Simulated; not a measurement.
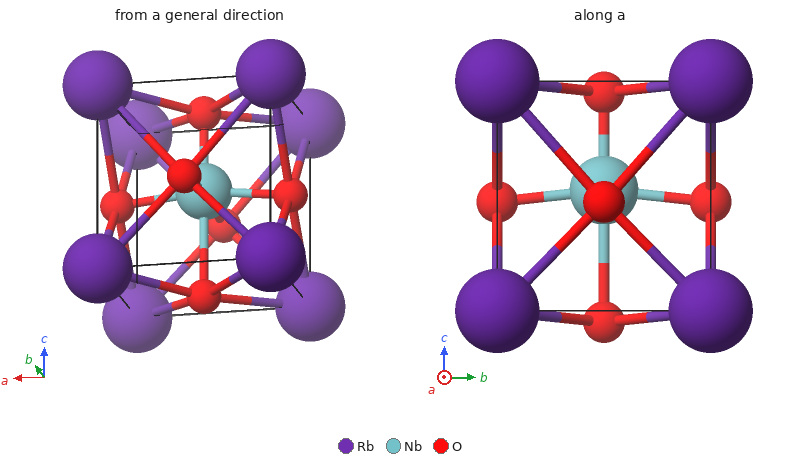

The image is a ball-and-stick drawing of a crystal, viewed from a general direction and along the a axis. The parallelepiped is the conventional unit cell.

Cell parameters: a = 4.01 Å, b = 4.01 Å, c = 4.32 Å, α = 90.00°, β = 90.00°, γ = 90.00°.

> What ratio of elements does the structure have?

RbNbO3. The cell holds 1 Rb, 1 Nb, 3 O, counting shared atoms by their share.

> State the space group and its number.

P4mm (No. 99), with Rb on 1a, Nb on 1b, O on 1b and O on 2c.

> How many neighbours does Nb have, and of what kind?

Each Nb has six O in a distorted octahedral arrangement at about 1.8 to 2.5 Å.

> How do the bonded atoms link up through the crystal?

The bonds build a three-dimensional framework.

Provenance: a measured structure from the Crystallography Open Database. Earlier steps of the study may have refined or changed the cell and positions. The program was used for an electronic-structure calculation on it.

Run time: the run behind this (5 atoms in its input) took 45 s (wall time) on 2 threads (processor not recorded). The program was a development build.
